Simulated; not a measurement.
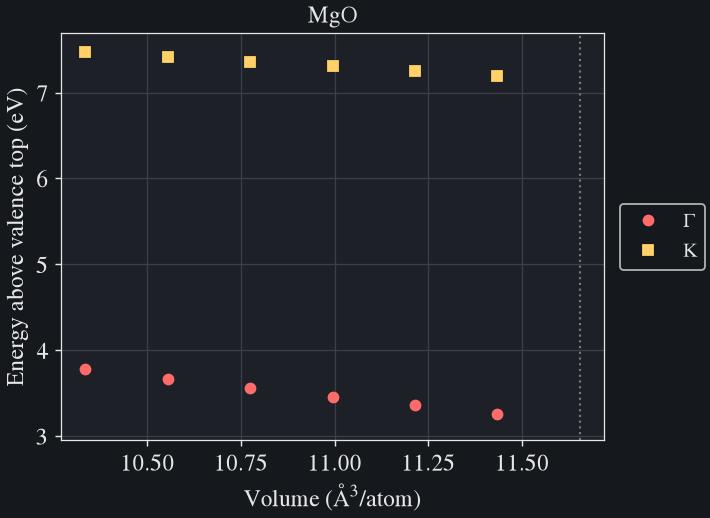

Lowest conduction level at each named k point, counted from the valence-band top at Γ. One run is left out (dotted line).

System: MgO, space group P6_3/mmc (No. 194), 4 atoms in the cell. The cell is scaled at fixed shape and fractional positions. At 10.99 Å³/atom, a = 3.486 Å, c = 4.178 Å (hexagonal axes). Method: PBE, built-in PAW, no spin polarisation, no spin-orbit coupling, 9×9×7 k mesh, 420 eV cutoff, Fermi-Dirac smearing of 0.05 eV.

| volume | Γ (eV) | K (eV) |
| --- | --- | --- |
| 10.34 Å³/atom | 3.78 | 7.48 |
| 10.56 Å³/atom | 3.67 | 7.42 |
| 10.78 Å³/atom | 3.56 | 7.36 |
| 10.99 Å³/atom | 3.46 | 7.31 |
| 11.21 Å³/atom | 3.35 | 7.25 |
| 11.43 Å³/atom | 3.26 | 7.20 |

What does the missing run, at 11.65 Å³/atom, give?

Fits through the other points against the logarithm of the volume give 3.16 eV at Γ and 7.14 eV at K (straight lines). The run itself gives 3.16 and 7.14 eV, within 0.01 eV of the estimates.

What are the deformation potentials dE/d ln V?

Straight lines against ln V have slopes of −5.1 eV at Γ and −2.8 eV at K.

Which of these conduction levels is lowest, and does that change?

The lowest is the one at Γ, over the whole range, so among these points the gap stays direct.

LDA, GGA and most meta-GGA functionals understate gaps. The usual form of MgO is rocksalt. A mesh with an odd division misses points of the zone boundary, where a smaller gap can lie.

Cost: 7 timed runs behind this (PBE single point; inputs of 4 atoms) needed 1.4 to 2.5 s of wall time each (median 1.6 s), on 2 threads of Intel Xeon at 2.7 GHz. Launch command: `dft run input.yaml --threads 2 --pin off --max-ram 5120MiB --backend cpu --events-out ev --progress --plain --runs-dir out`. The hosts were shared, and the program was a development build.
